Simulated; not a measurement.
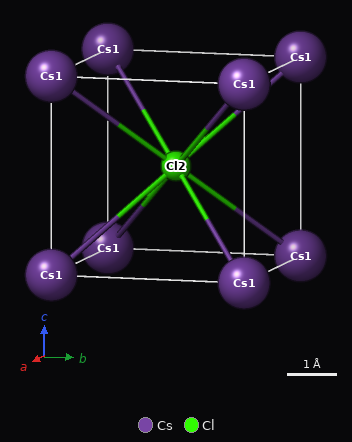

**Figure 1.** The structure as given in the input (ball-and-stick view of the cell of the calculation, seen slightly off an axis; atoms are numbered from 1 in the order of the input). Near neighbours in the crystal (not all of them lie inside the picture): Cs has 8 Cl at 3.58 Å; Cl has 8 Cs at 3.58 Å.

## Two runs on CsCl

System: CsCl (Pm-3m, 2 atoms in the cell).
Method of run 1: DFT, HSE06 with spin-orbit coupling, plane waves, PAW.

The structure derives from a Materials Project entry. The geometry comes from this level: r2SCAN. Text and figures count atoms from 1; the logs count them from 0 in places.

**The input, run 1**
```yaml
crystal:
  lattice:
    - [4.1368327747, 0.0, 0.0]
    - [0.0, 4.1368327747, 0.0]
    - [0.0, 0.0, 4.1368327747]
  atoms:
    - { symbol: Cs, position: [0.0, 0.0, 0.0] }
    - { symbol: Cl, position: [0.5, 0.5, 0.5] }
kpoints:
  mp_grid: { grid: [4, 4, 4] }
  band_path:
    path: [[0.0, 0.0, 0.0], [0.0, 0.5, 0.0], [0.5, 0.5, 0.0], [0.5, 0.5, 0.5]]
    npoints: 1
hamiltonian:
  xc: hse06
scf:
  occupations: { method: fixed }
  n_extra_bands: 8
magnetization:
  noncollinear: true
  spin_orbit: true
output:
  eigenvalues: true
```

Command:
```bash
dft run input.yaml --threads 2 --pin off --max-ram 2211MiB --backend cpu --events-out ev --progress --plain --runs-dir out
```

Hardware: 2 threads of Arm Neoverse V2, 24 GiB of memory available, shared host.

**Output, shortened to warnings, some set-up lines, iterations and results (run 1)**
```
Basis set: ecut = 420 eV, 1357 PW (Γ)
Symmetry: 48 space group operations + 48 with time reversal
k-points: 10 of 64
Initial density: superposition of atomic densities (chi_scale 0.1, normalization cell, long waves kept (reshape's long-wave potential 0.00 eV rms))
[...]
SCF iter   1: F=—  HF=-6759.033543 eV  |F-HF|=—  |Δ(HF+E_count)|=         —  Δρ=3.73e-2  dr2=1.90e0  dr2_m=0.00e0 (ungated)  ethr=1.00e-1  |M|=0.00e0 ∫|m|=0.00e0 μB  …
SCF iter   2: F=—  HF=-6758.429592 eV  |F-HF|=—  |Δ(HF+E_count)|=   6.04e-1  Δρ=1.10e-2  dr2=1.67e-1  dr2_m=0.00e0 (ungated)  ethr=1.05e-3  |M|=0.00e0 ∫|m|=0.00e0 μB  …
SCF iter   3: F=—  HF=-6758.381319 eV  |F-HF|=—  |Δ(HF+E_count)|=   4.83e-2  Δρ=3.87e-3  dr2=1.54e-2  dr2_m=0.00e0 (ungated)  ethr=1.05e-3  |M|=0.00e0 ∫|m|=0.00e0 μB  …
SCF iter   4: F=-6758.387151 eV  HF=-6758.386538 eV  |F-HF|=6.13e-4  |Δ(HF+E_count)|=   5.22e-3  Δρ=1.21e-3  dr2=9.68e-4  dr2_m=0.00e0 (ungated)  ethr=9.62e-5  |M|=0.00e0 …
SCF 1 stopped early in 4 iterations: F = -6758.387151 eV  dr2 = 9.68e-4
[... 6 lines ...]
SCF iter   7: F=-6758.106324 eV  HF=-6758.106324 eV  |F-HF|=2.06e-7  |Δ(HF+E_count)|=   1.85e-6  Δρ=1.28e-5  dr2=3.47e-7  dr2_m=0.00e0 (ungated)  ethr=7.14e-9  |M|=0.00e0 …
SCF 2 stopped early in 7 iterations: F = -6758.106324 eV  dr2 = 3.47e-7
SCF iter   1: F=—  HF=-6758.106366 eV  |F-HF|=—  |Δ(HF+E_count)|=         —  Δρ=2.22e-5  dr2=2.47e-7  dr2_m=0.00e0 (ungated)  ethr=1.60e-7  |M|=0.00e0 ∫|m|=0.00e0 μB  …
SCF iter   2: F=-6758.106366 eV  HF=-6758.106366 eV  |F-HF|=1.70e-8  |Δ(HF+E_count)|=   1.11e-8  Δρ=1.03e-5  dr2=2.10e-8  dr2_m=0.00e0 (ungated)  ethr=9.97e-11  |M|=0.00e0 …
SCF 3 converged in 2 iterations: F = -6758.106366 eV  dr2 = 2.10e-8
hybrid outer 2: dexx = +7.243e-8 eV, tail = 5.65e-8 eV, Δε = 1.33e-3 eV (about 1.44e-4 eV left of the loop's levels)
the search or the solves at the SCF's close seem to have found levels that the self-consistency loop had missed (the run counts 1). By its estimate they hold under 1e-12 electrons; where the run keeps them, the occupations were computed again with them
NSCF: frozen V_eff on 4 k-points
hybrid SCF converged: 2 outer / 9 inner (+4 warm-up), last move |dexx| = 7.24e-8 eV, tail = 5.65e-8 eV
Magnetization: |M| = 0.0000 μB,  M = (+0.0000, +0.0000, +0.0000) μB
Absolute magnetization: 0.0000 μB (∫|m|)
  site 0: m = (+0.0000, +0.0000, +0.0000) μB, |m| = 0.0000 μB  (R = 1.48 Å)
  site 1: m = (+0.0000, +0.0000, +0.0000) μB, |m| = 0.0000 μB  (R = 1.48 Å)
Free energy (F): -6758.106366 eV
Frozen-core exchange: fock
Harris-Foulkes:  -6758.106366 eV  (|F-HF|=1.70e-8)
Internal energy: -6758.106366 eV  (E = F + TS)
E sigma→0 (E₀):  -6758.106366 eV
Fermi energy:    2.052803 eV
--- Per-component energies (eV) ---
  E_band       = -76.862204
  E_kinetic    = 304.573592
  E_local      = -430.631102  (includes V_loc(G=0)·N_el)
  E_nonlocal   = 58.417140
  E_hartree    = 140.130076
  E_xc         = -226.853893
  E_vxc        = -200.189377  (∫ρ·V_xc dr)
  E_exx        = -31.568899  (= α·E_x^exact, valence–valence)
  E_paw        = -5754.099404  (= ΣΔE_a)
  E_vpaw       = -26.154709  (= ΣTr[D̂ρ^β])
  E_aug_tail   = 0.000089  (compensation charges beyond the density's cutoff)
  E_ewald      = -817.810060
  E_core_change = -0.263904  (= ΣΔE_core)
  E_smearing   = -0.000000  (= −TS)
  E_closure    = -0.000000  (closes the sum)
  Σ components = -6758.106366   (vs F -6758.106366, Δ=0.00e0)
```

The input of run 2 differs as follows (lines with − go, lines with + come):
```diff
-  mp_grid: { grid: [4, 4, 4] }
+  mp_grid: { grid: [6, 6, 6] }
-  xc: hse06
+  xc: pbe
+  forces: true
+  stress: true
```

How does run 2 compare with run 1?

The total energies belong to different methods, so their difference says nothing on which is more stable or more accurate. The gap on the mesh goes from 6.47 to 5.16 eV. The functional changes from HSE06 to PBE. The SCF takes 7 iterations against 13. The irreducible k-points go from 10 to 20. On the same kind of shared host run 2 took about 0.047 times as long.

**Output, shortened to warnings, some set-up lines, iterations and results (run 2)**
```
Basis set: ecut = 420 eV, 1357 PW (Γ), exchange–correlation on 60×60×60 points (8 copies of the dense FFT grid, shifted against one another)
Symmetry: 48 space group operations + 48 with time reversal
k-points: 20 of 216
Initial density: superposition of atomic densities (chi_scale 0.1, normalization cell, long waves kept (reshape's long-wave potential 0.00 eV rms))
[...]
SCF iter   1: F=—  HF=-6759.049128 eV  |F-HF|=—  |Δ(HF+E_count)|=         —  Δρ=3.72e-2  dr2=1.90e0  dr2_m=0.00e0 (ungated)  ethr=3.10e-3  |M|=0.00e0 ∫|m|=0.00e0 μB  …
SCF iter   2: F=—  HF=-6758.431327 eV  |F-HF|=—  |Δ(HF+E_count)|=   6.18e-1  Δρ=1.07e-2  dr2=1.62e-1  dr2_m=0.00e0 (ungated)  ethr=3.10e-3  |M|=0.00e0 ∫|m|=0.00e0 μB  …
SCF iter   3: F=—  HF=-6758.383927 eV  |F-HF|=—  |Δ(HF+E_count)|=   4.74e-2  Δρ=3.90e-3  dr2=1.56e-2  dr2_m=0.00e0 (ungated)  ethr=1.01e-3  |M|=0.00e0 ∫|m|=0.00e0 μB  …
SCF iter   4: F=—  HF=-6758.388216 eV  |F-HF|=—  |Δ(HF+E_count)|=   4.29e-3  Δρ=1.01e-3  dr2=7.16e-4  dr2_m=0.00e0 (ungated)  ethr=9.75e-5  |M|=0.00e0 ∫|m|=0.00e0 μB  …
SCF iter   5: F=—  HF=-6758.388939 eV  |F-HF|=—  |Δ(HF+E_count)|=   7.24e-4  Δρ=1.32e-4  dr2=1.06e-5  dr2_m=0.00e0 (ungated)  ethr=4.47e-6  |M|=0.00e0 ∫|m|=0.00e0 μB  …
SCF iter   6: F=—  HF=-6758.388945 eV  |F-HF|=—  |Δ(HF+E_count)|=   5.72e-6  Δρ=1.65e-5  dr2=1.05e-7  dr2_m=0.00e0 (ungated)  ethr=6.61e-8  |M|=0.00e0 ∫|m|=0.00e0 μB  …
SCF iter   7: F=-6758.388945 eV  HF=-6758.388945 eV  |F-HF|=2.34e-9  |Δ(HF+E_count)|=   3.89e-7  Δρ=2.17e-6  dr2=6.25e-9  dr2_m=0.00e0 (ungated)  ethr=6.25e-10  |M|=0.00e0 …
SCF 1 converged in 7 iterations: F = -6758.388945 eV  dr2 = 6.25e-9
NSCF: frozen V_eff on 4 k-points
SCF converged after 7 iterations
Magnetization: |M| = 0.0000 μB,  M = (+0.0000, +0.0000, +0.0000) μB
Absolute magnetization: 0.0000 μB (∫|m|)
  site 0: m = (+0.0000, +0.0000, +0.0000) μB, |m| = 0.0000 μB  (R = 1.48 Å)
  site 1: m = (+0.0000, +0.0000, +0.0000) μB, |m| = 0.0000 μB  (R = 1.48 Å)
Free energy (F): -6758.388945 eV
Harris-Foulkes:  -6758.388945 eV  (|F-HF|=2.34e-9)
Internal energy: -6758.388945 eV  (E = F + TS)
E sigma→0 (E₀):  -6758.388945 eV
Fermi energy:    2.992479 eV
--- Per-component energies (eV) ---
  E_band       = -55.705220
  E_kinetic    = 304.746544
  E_local      = -430.931510  (includes V_loc(G=0)·N_el)
  E_nonlocal   = 58.485517
  E_hartree    = 139.956165
  E_xc         = -282.656028
  E_vxc        = -250.055516  (∫ρ·V_xc dr)
  E_paw        = -5730.179663  (= ΣΔE_a)
  E_vpaw       = -17.862236  (= ΣTr[D̂ρ^β])
  E_aug_tail   = 0.000089  (compensation charges beyond the density's cutoff)
  E_ewald      = -817.810060
  E_smearing   = -0.000000  (= −TS)
  E_closure    = -0.000000  (closes the sum)
  Σ components = -6758.388945   (vs F -6758.388945, Δ=0.00e0)
--- Forces (eV/Å), atoms counted from 1 ---
  atom   1  Cs    -0.00000000     0.00000000     0.00000000
  atom   2  Cl     0.00000000    -0.00000000    -0.00000000
  max |Σ_I F_I| component: 8.76e-30 eV/Å
--- Stress (GPa, compression-positive) ---
        0.808892      -0.000000       0.000000
        0.000000       0.808892       0.000000
        0.000000       0.000000       0.808892
  P = ⅓ Tr σ = 0.8089 GPa (8.089 kbar)
```

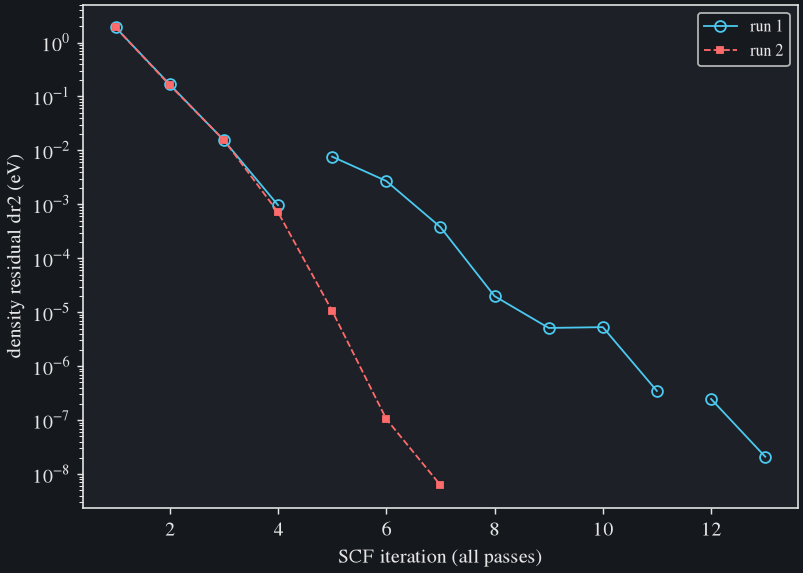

**Figure 2.** Convergence of the two runs: density residual dr2 against the SCF iteration. A break in a curve parts two SCF passes. Run 1 takes 13 iterations in all, and run 2 takes 7.

**The two runs side by side**

| quantity | run 1 | run 2 |
| --- | --- | --- |
| outcome | converged | converged |
| free energy per atom (eV) | −3379.0532 | −3379.1945 |
| gap on the mesh (eV) | 6.47 | 5.16 |
| net moment of the cell (μB) | 0.00 | 0.00 |
| absolute moment of the cell (μB) | 0.00 | 0.00 |
| SCF iterations | 13 | 7 |
| irreducible k-points | 10 | 20 |
| plane waves at Γ | 1357 | 1357 |
| pressure (GPa) | – | 0.81 |
| largest force (eV/Å) | – | 0.000 |
| wall time (shared host) | 92 s | 4.3 s |
